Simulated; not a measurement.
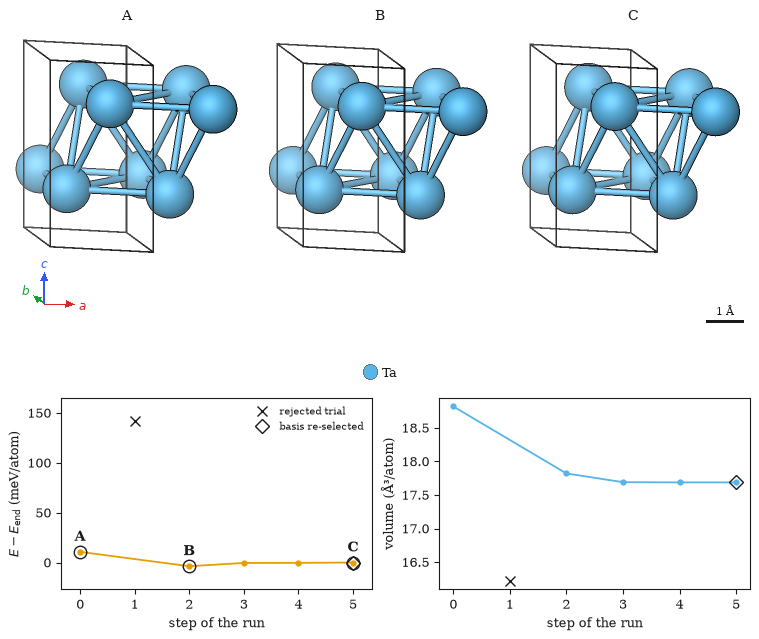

Frames of a relaxation of a crystal of Ta (set up in P6_3/mmc), marked on the history of the run. Style: ball-and-stick. Shown: the cell of the calculation, repeated 2 × 2 × 1 with one cell outlined, slightly off an axis.

The run lets cell and atoms move.

All numbers below come from an electronic-structure code, Kohn-Sham DFT of a periodic cell, PBEsol, built-in PAW.

Input file:
```yaml
crystal:
  lattice:
    - [2.9003720726, 0.0, 0.0]
    - [-1.4501860363, 2.5117958953, 0.0]
    - [0.0, 0.0, 5.166274]
  atoms:
    - { symbol: Ta, position: [0.3333333333, 0.6666666667, 0.25] }
    - { symbol: Ta, position: [0.6666666667, 0.3333333333, 0.75] }
hamiltonian:
  xc: pbesol
  pseudopotentials: { kind: paw }
kpoints:
  mp_grid: { grid: [11, 11, 5] }
scf:
  occupations: { method: fermi_dirac, width: 0.05 }
output:
  forces: true
  stress: true
  eigenvalues: true
relax:
  f_tol: 0.01
  max_steps: 40
  cell: { stress_tol: 0.05, p_target: 5.0 }
```

Command:
```bash
dft run input.yaml --threads 2 --pin off --max-ram 5632MiB --backend cpu --events-out ev --progress --plain --runs-dir out
```

### What happens along the run?

No atom moves by more than 0.005 Å relative to the cell. Cell: a = b 2.900 → 2.839 Å (−2.1 %), c 5.166 → 5.068 Å (−1.9 %). Volume −6.0 %. Some distances before and after: Ta–Ta 2.900 → 2.839 Å, Ta–Ta 3.078 → 3.018 Å. The space group stays P6_3/mmc (No. 194). Over 3 accepted moves (5 points after the start) the energy falls by 10.7 meV per atom. With the target pressure of 5 GPa, the enthalpy E + pV changes by −46.0 meV per atom. All forces vanish by symmetry, so only the cell relaxes. The pressure goes from −7.33 to 4.97 GPa. The line search rejected the trial step at point 1 of the run, counted from 0. At 1 point the geometry stayed and the basis and grid were re-selected for the new cell (energy shift of 0.3 meV per atom at most each time). Cost: 5.3 s on 2 threads of AMD EPYC 7R13 Processor (Zen 3), on a shared host, peak memory 0.37 GiB. Energy changes below include the shifts from bases selected anew. From step 0 to 2: volume −5.3 %, energy −14.4 meV per atom. From step 2 to 5: volume −0.7 %, energy +3.7 meV per atom.

```tsv
step	E − E(0), meV/atom	pressure, GPa	volume, Å³/atom	note
0	0.00	-7.33	18.819	
1	131.20	27.80	16.222	rejected
2	-14.39	3.33	17.821	
3	-11.10	4.95	17.691	
4	-11.00	4.99	17.688	
5	-10.71	4.97	17.688	same geometry, new basis
```
